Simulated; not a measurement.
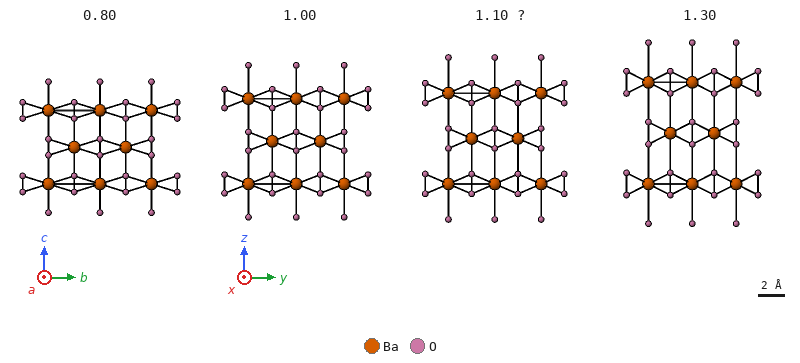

A scan of crystalline BaO₂ (I4/mmm): the ratio of the cell's length along z to its lengths across, counted as 1 for the reference, is changed at fixed volume (a c/a path), with the atoms kept at their fractional coordinates. x, y and z are the Cartesian axes of the input. The picture is a ball-and-stick view of the conventional cell (2 times the calculation's cell), repeated 2 × 2 × 1 with one cell outlined, seen along the a axis. Lengths and directions refer to the drawn axes.

Method: DFT PBE, scalar-relativistic, plane waves, PAW. (plane-wave cutoff 420 eV; k-point mesh 12 × 12 × 12; occupations gaussian; smearing width 0.05 eV; no spin polarisation). Energies (free energies at the smearing named) are counted from the cell as listed in its source, which wasn't relaxed.

| axial ratio over its reference value | ΔE (meV/atom) |
| --- | --- |
| 0.80 | 454 |
| 0.85 | 225 |
| 0.92 | 57 |
| 0.96 | 15 |
| 1.00 | 0 |
| 1.05 | 11 |
| 1.10 | ? |
| 1.20 | 175 |
| 1.30 | 354 |

Q: Estimate the missing energy from the other rows, and compare with the calculation.

A: A straight line between the two neighbours gives 66 meV/atom. A cubic through the four nearest rows (1.00, 1.05, 1.20, 1.30) gives, with Lagrange weights, (−0.3333)(0) + (1.0667)(11) + (0.3333)(175) + (−0.0667)(354) = 46 meV/atom. The calculation gives 47 meV/atom, so the cubic is 1 meV/atom too low and the straight line 19 meV/atom too high, as the curve bends upwards here.

The whole profile:

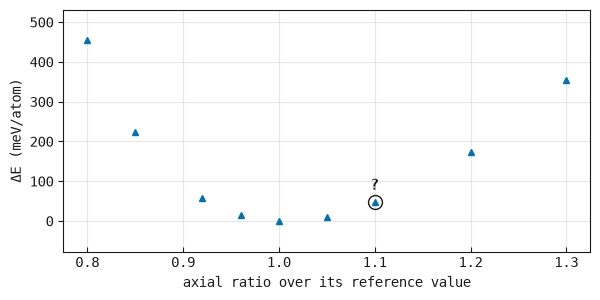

Cost: 9 of the runs behind this (PBE single point; inputs of 3 atoms) took 4.6 to 5.1 s of wall time each (median 4.8 s), on one thread (processor not recorded). The program was a development build.
